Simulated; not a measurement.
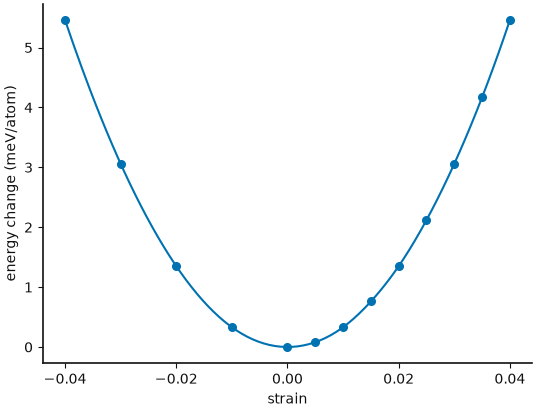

The figure shows the energy change against strain.

How it was computed, with an electronic-structure code: homogeneous strain of a crystal along one Voigt pattern with engineering shear, fractional coordinates fixed, by plane-wave density functional theory with PAW datasets, free energies less that of the undisturbed cell, pressure positive in compression; scalar-relativistic. Level: r2SCAN, no spin polarisation.

### For which of these solids was it computed?
A. SiO₂, P4_2/mnm (No. 136), 7.8 Å³/atom, strain pattern [0, 0, 0, 0, 1, 0]
B. HfO₂, Fm-3m (No. 225), 10.8 Å³/atom, strain pattern [0, 0, 0, 1, 0, 0]
C. Ta₂Si, I4/mcm (No. 140), 16.0 Å³/atom, strain pattern [1, 1, 0, 0, 0, 0]

B, HfO₂: energy change from 0.00 meV/atom to 5.46 meV/atom. The others give: SiO₂, energy change from 0.00 meV/atom to 63.98 meV/atom; Ta₂Si, energy change from 0 meV/atom to 224 meV/atom.

Cost: 24 of the runs behind this (r2SCAN single point; inputs of 3 to 6 atoms) took 4.7 s to 1.8 min of wall time each (median 11 s), on 1 to 2 threads of various AMD EPYC, Arm Neoverse and Intel Xeon processors. The hosts were shared with other jobs. The program was a development build.
